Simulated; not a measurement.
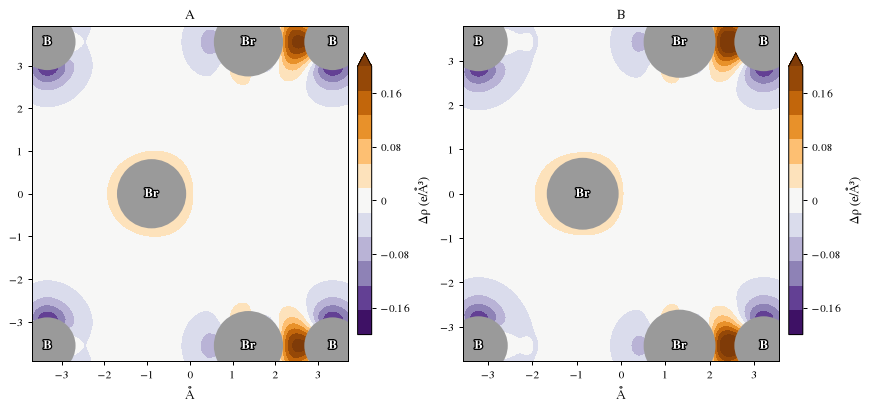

BBr3: deformation density on the (010) plane of the conventional cell at two volumes, with the same fractional coordinates and one colour scale. Grey discs cover the cores.

Space group P6_3/m.

These are results of an electronic-structure code, DFT PBE, scalar-relativistic, plane waves, PAW, not measurements.

### How do the two volumes compare, and how does the bonding charge respond?

A is the larger cell: A has 112 % of the volume of B.
- The pressure is 1.5 GPa in B and −2.2 GPa in A.
- Bader charges in B: B +1.53 and Br −0.51 e; in A: B +1.25 and Br −0.42 e.
- The rearranged charge is 0.18 e an atom in B and 0.18 e in A.
- The scaled cell isn't relaxed: forces reach 1.2 eV/Å.

Time and hardware: of two timed runs behind this (inputs of 8 atoms), the shorter needed 52 s of wall time and the longer 56 s, on 2 threads of Intel Xeon Platinum 8375C (Ice Lake). The hosts were shared, and the program was a development build.
